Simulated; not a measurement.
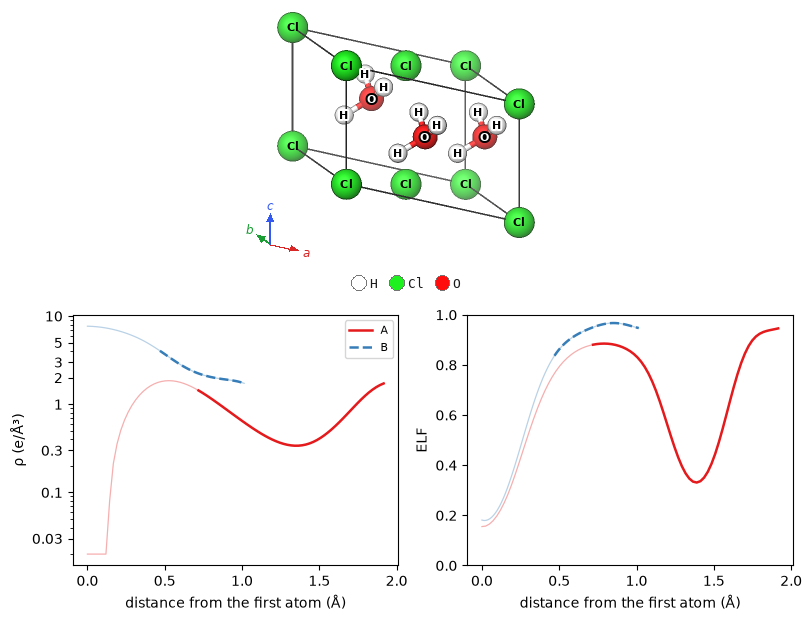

*H$_{3}$ClO. Valence electron density and ELF along straight lines between neighbouring atoms. Thin, pale parts lie inside the atomic spheres. The structure is drawn too.*

Space group Cm; a cell that goes back to a database of computed crystals (as listed there, or changed since), not necessarily the ambient phase; started from the database structure prototype, which need not be the ambient phase; changed on purpose from its base cell (uniaxial y strain -1.2%).

These are results of an electronic-structure code, DFT, r2SCAN, plane waves, PAW, not measurements.

Core electrons are frozen (PAW), and the valence fields are smoothed inside the atomic spheres.

Which curve belongs to which contact (Cl–H and O–H)? The first atom named is at distance zero.

Curve A: Cl–H (1.92 Å): ρ at the midpoint is about 0.73 e/Å³; the ELF peaks at about 0.90 between the atoms. Curve B: O–H (1.01 Å): the density is about 3.6 e/Å³ at the midpoint; the ELF climbs to about 0.95 towards the hydrogen, as it does in any bond to H (a covalent bond by its length).

Timing: the r2SCAN single point behind this (5 atoms in its input) took 16 s of wall time on 4 threads of Arm Neoverse N1, with a peak memory of 0.56 GiB. The host was shared, so the time is rough. The program was a development build.
